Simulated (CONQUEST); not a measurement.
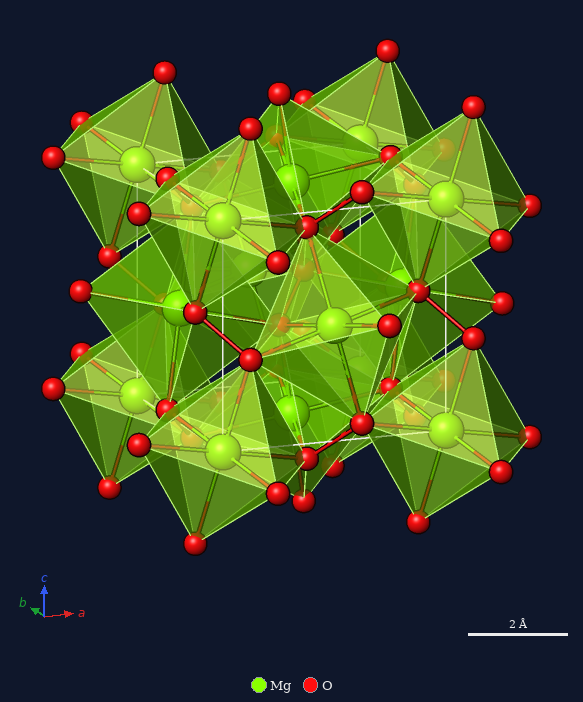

Figure 1. The structure as given in the input (polyhedral view of the cell of the calculation, set on other vectors, seen slightly off an axis; polyhedra are completed across the faces of the cell).

**Single-point calculation at one volume of an equation of state of MgO2**

- system: MgO2 (Pa-3, 12 atoms in the cell)
- method: Kohn-Sham DFT of a periodic cell, PBE, PseudoDojo NC PBE, no spin polarisation (CONQUEST 1.3)

The structure derives from a Materials Project entry. It belongs to a series of runs on one base structure; here: volume scaled by 1.02.

## Input
```
IO.Title MgO2
IO.Coordinates coords.dat
IO.FractionalAtomicCoords T
IO.Iprint 2
IO.Iprint_init 1
General.NumberOfSpecies 2
General.PseudopotentialType hamann
AtomMove.TypeOfRun static
AtomMove.FullStress T
Grid.PointsAlongX 60
Grid.PointsAlongY 60
Grid.PointsAlongZ 60
DM.SolutionMethod diagon
Diag.MPMesh T
Diag.GammaCentred T
Diag.MPMeshX 6
Diag.MPMeshY 6
Diag.MPMeshZ 6
Diag.kT 0.00183747
minE.SCTolerance 1e-6
SC.MaxIters 100
IO.AtomChargeOutput T
%block ChemicalSpeciesLabel
1 24.310 Mg
2 16.000 O
%endblock
```

Hardware: 1 thread of Intel Xeon @ 2.50GHz (Skylake/Cascade Lake), 64 GiB of memory available, shared host.

Launched with:
```bash
OMP_NUM_THREADS=1 Conquest
```

## Log
```
Simulation cell dimensions:     9.1852 a0 x     9.1852 a0 x     9.1852 a0

      Atomic coordinates (a0)
         Atom         X         Y         Z  Species
            1    0.0000    0.0000    0.0000        1
            2    4.5926    0.0000    4.5926        1
            3    0.0000    4.5926    4.5926        1
            4    4.5926    4.5926    0.0000        1
            5    0.8214    8.3638    3.7712        2
            6    5.4140    0.8214    0.8214        2
            7    8.3638    5.4140    8.3638        2
            8    3.7712    3.7712    5.4140        2
            9    5.4140    5.4140    3.7712        2
           10    0.8214    3.7712    0.8214        2
           11    3.7712    8.3638    8.3638        2
           12    8.3638    0.8214    5.4140        2

         Monkhorst-Pack mesh:   6 x   6 x   6 gamma-centred
        This calculation includes non-local pseudopotentials,
         with a maximum core radius of      9.03060065

    Job title: MgO2
    Job to be run: static calculation

    Ground state search:
      Support functions represented with PAO basis
      1:1 PAO to SF mapping
      Non-spin-polarised electrons
      Solving for the K matrix using diagonalisation
      Using Fermi-Dirac smearing

    Integration grid size:     60 x   60 x   60

    Integration grid spacing:  0.153 a0 x 0.153 a0 x 0.153 a0

    Number of species:  2
    --------------------------------------------------------
    |   #  mass (au)  Charge (e)  SF Rad (a0)  NSF  Label  |
    --------------------------------------------------------
    |   1     24.310      10.000        9.185    8  Mg     |
    |   2     16.000       6.000        5.205    9  O      |
    --------------------------------------------------------
          SCF tolerance:                 0.00000100
          SCF iterations:               100

    The functional used will be GGA PBE96

           radial cut-off to be used is taken to be max PAO cut-off radius for this species:    9.030601

           greatest ang. mom. for making density from PAOs:  1

           radial cut-off to be used is taken to be max PAO cut-off radius for this species:    4.914330

           greatest ang. mom. for making density from PAOs:  2
    Minimum blocs/proc is     3375. Maximum blocs/proc is     3375
    set_atom_dens: In set_atomic_density, electrons :      88.000000000000
 matrix_size & matrix_size_padH =          104         104

    Screened ion int: energy:    -285.179585686090 Ha

    new_SC_potl: Starting.  Tolerance:  0.10000E-05

    PulayMixSC: Starting Pulay mixing, A_up =  0.500 A_dn =  0.500
    PulayMixSC: Spin non-polarised calculation.
          Harris-Foulkes Energy            :      -369.986809871652497 Ha
          (TS=0 as O(N) or entropic contribution is negligible)
          DFT Total Energy                 :      -369.620518005763074 Ha
          Total number of electrons        :        87.999999999993548
    PulayMixSC: Pulay iteration     1 residual:              0.59912E-02
          Harris-Foulkes Energy            :      -369.770925738278834 Ha
          (TS=0 as O(N) or entropic contribution is negligible)
          DFT Total Energy                 :      -369.753875537566614 Ha
          Total number of electrons        :        88.000001395029784
    PulayMixSC: Pulay iteration     2 residual:              0.20600E-02
          Harris-Foulkes Energy            :      -369.757700272218642 Ha
          (TS=0 as O(N) or entropic contribution is negligible)
          DFT Total Energy                 :      -369.756785631175944 Ha
          Total number of electrons        :        87.999996374514211
    PulayMixSC: Pulay iteration     3 residual:              0.57256E-03
          Harris-Foulkes Energy            :      -369.756885517391652 Ha
          (TS=0 as O(N) or entropic contribution is negligible)
          DFT Total Energy                 :      -369.756871351823179 Ha
          Total number of electrons        :        87.999993383040106
    PulayMixSC: Pulay iteration     4 residual:              0.46092E-04
          Harris-Foulkes Energy            :      -369.756877213866176 Ha
          (TS=0 as O(N) or entropic contribution is negligible)
          DFT Total Energy                 :      -369.756876927643475 Ha
          Total number of electrons        :        87.999993031702900
    PulayMixSC: Pulay iteration     5 residual:              0.84777E-05
          Harris-Foulkes Energy            :      -369.756876957584780 Ha
          (TS=0 as O(N) or entropic contribution is negligible)
          DFT Total Energy                 :      -369.756876948525530 Ha
          Total number of electrons        :        87.999992925098624
    PulayMixSC: Pulay iteration     6 residual:              0.59167E-06
    PulayMixSC: Reached SCF tolerance of  0.59167E-06 after      6 iterations
      | Number of electrons      =        87.999993
      |* band energy as 2Tr[K.H] =       -96.332234263711484 Ha
      |  screened ion-ion energy =      -285.179585686090206 Ha
      |  Ha correction           =        -1.743600435735111 Ha
      |  XC correction           =        13.498470630985551 Ha
      |* Harris-Foulkes energy   =      -369.756876957584780 Ha
      |* DFT total energy        =      -369.756876948525530 Ha
      |  estimated accuracy      =        -0.000000009059249 Ha

    force: Forces on atoms (Ha/a0)
    force:  Atom   X              Y              Z
    force:     1  -0.0000000000  -0.0000000000  -0.0000000000
    force:     2  -0.0000000000  -0.0000000000   0.0000000000
    force:     3  -0.0000000000  -0.0000000000  -0.0000000000
    force:     4  -0.0000000000  -0.0000000000   0.0000000000
    force:     5   0.0068428633  -0.0068428633  -0.0068428633
    force:     6   0.0068428633   0.0068428633   0.0068428633
    force:     7  -0.0068428633   0.0068428633  -0.0068428633
    force:     8  -0.0068428633  -0.0068428633   0.0068428633
    force:     9   0.0068428633   0.0068428633  -0.0068428633
    force:    10   0.0068428633  -0.0068428633   0.0068428633
    force:    11  -0.0068428633  -0.0068428633  -0.0068428633
    force:    12  -0.0068428633   0.0068428633   0.0068428633

    force: Maximum force :        0.00684286(Ha/a0) on atom         6 in z direction
    force: Force Residual:        0.00967727 Ha/a0
    force: Total stress:        -10.28821599     0.00000000     0.00000000 GPa
                             0.00000000   -10.28821599     0.00000000
                             0.00000000     0.00000000   -10.28821599
    force: Average pressure:     10.28821599 GPa

    force: Finished force
    get_E_and_F: Change in energy during last step of electronic optimisation:  0.25628E-06

    BIBLIOGRAPHY: Please consider citing the following references in the conquest.bib file

    CONQUEST:         Bowler2002pt, Miyazaki2004, Nakata2020
    Basis:            Bowler2019
    DM:               Bowler:2006xr
    Pseudopotentials: Hamann2013, Bowler2019
    XC functional:    Perdew1996
```

## File coords.dat
```
    9.1851857333     0.0000000000     0.0000000000
    0.0000000000     9.1851857333     0.0000000000
    0.0000000000     0.0000000000     9.1851857333
12
  0.0000000000   0.0000000000   0.0000000000 1 T T T
  0.5000000000   0.0000000000   0.5000000000 1 T T T
  0.0000000000   0.5000000000   0.5000000000 1 T T T
  0.5000000000   0.5000000000   0.0000000000 1 T T T
  0.0894244400   0.9105755600   0.4105755600 2 T T T
  0.5894244400   0.0894244400   0.0894244400 2 T T T
  0.9105755600   0.5894244400   0.9105755600 2 T T T
  0.4105755600   0.4105755600   0.5894244400 2 T T T
  0.5894244400   0.5894244400   0.4105755600 2 T T T
  0.0894244400   0.4105755600   0.0894244400 2 T T T
  0.4105755600   0.9105755600   0.9105755600 2 T T T
  0.9105755600   0.0894244400   0.5894244400 2 T T T
```

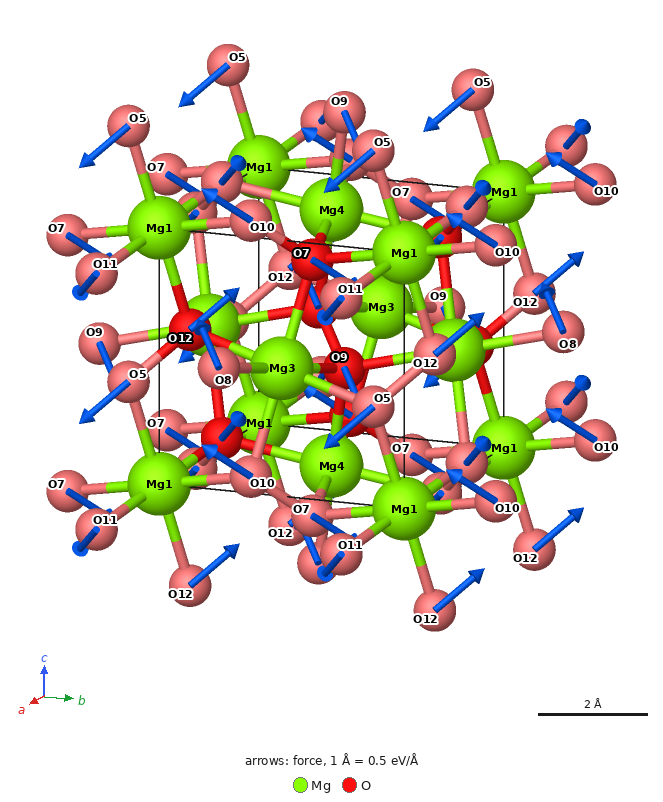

Figure 2. Forces on the atoms as blue arrows (ball-and-stick view of the cell of the calculation, seen slightly off an axis; neighbours outside the cell are drawn fainter; atoms are numbered from 1 in the order of the input). The largest act on all 8 O atoms (0.61 eV/Å). The geometry is not a stationary point of this energy.

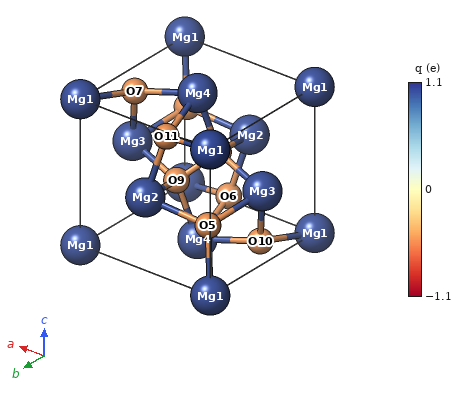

Figure 3. Mulliken charges, as the colour of each atom (ball-and-stick view of the cell of the calculation, seen at an oblique angle; atoms are numbered from 1 in the order of the input). By element: Mg +1.00 and O −0.50 e.

## Results in brief

- outcome: converged
- space group (tolerance 0.01 Å): Pa-3 (205)
- electrons treated: 88
- free energy: −10061.5972 eV
- Fermi energy: −4.341 eV
- gap on the k-point mesh: 3.61 eV
- pressure: 10.29 GPa
- largest force (length of the vector): 0.609 eV/Å
- wall time: 3.9 min
- peak memory: 1.6 GiB

## Notes

Points of doubt noted for this run: small atomic basis. The cell is under a pressure of 10.3 GPa at this level, so it is not at its volume of zero pressure.
